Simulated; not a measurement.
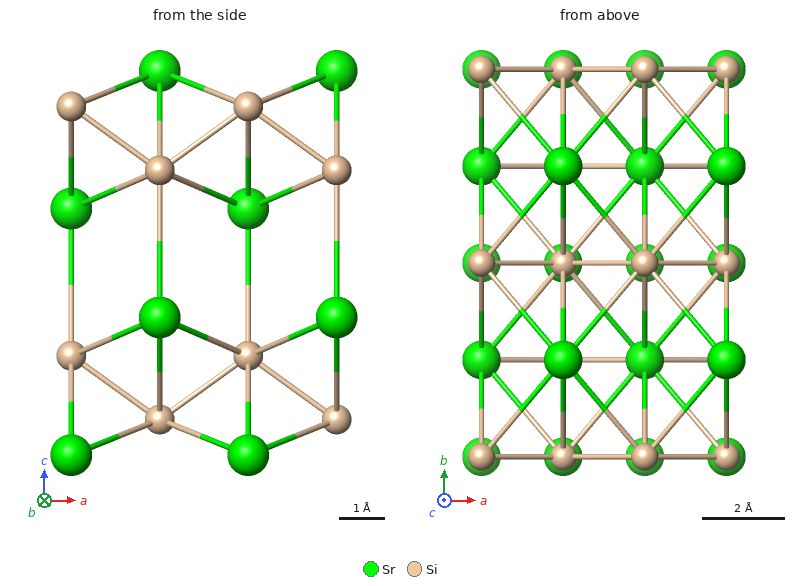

A ball-and-stick picture of a periodic slab, seen from the side and from above. The surface normal points up in side views; the vacuum is left out. 2×2 cells are drawn in the plane, with atoms at the edges repeated.

The cell holds 4 Sr, 4 Si. The slab was cut from bulk SrSi (Cmcm).

> Which atoms form the outer planes?

The top face ends in Sr, the bottom face in Sr. The two faces are alike.

> What height do the atoms span?

About 9 Å from the lowest to the highest atom.

> What layers make up the slab, from top to bottom?

Eight planes: Sr / Si / Si / Sr / Sr / Si / Si / Sr.

> Which lattice plane is parallel to the surface?

(0 1 0).

Electronic-structure method: DFT PBEsol, scalar-relativistic, plane waves, PAW. Parameters: plane-wave cutoff 420 eV, a 9×7×1 k-point grid, Gaussian smearing of 0.1 eV, no spin polarisation.

> How large is the work function at the top and at the bottom?

1.80 eV on both faces.

The cell started as a structure based on an entry of the Crystallography Open Database, from which, or from its relaxed cell, a slab was cut. The atoms were relaxed in a fixed cell with DFT PBEsol, scalar-relativistic, plane waves, PAW.

The PBEsol relaxation behind this (8 atoms in its input) took 1.7 min (wall time) on one thread (processor not recorded). The command was `dft run input.yaml --threads 1 --pin off --max-ram 3072MiB --backend cpu --events-out ev --progress --plain --runs-dir out`. The program was a development build.
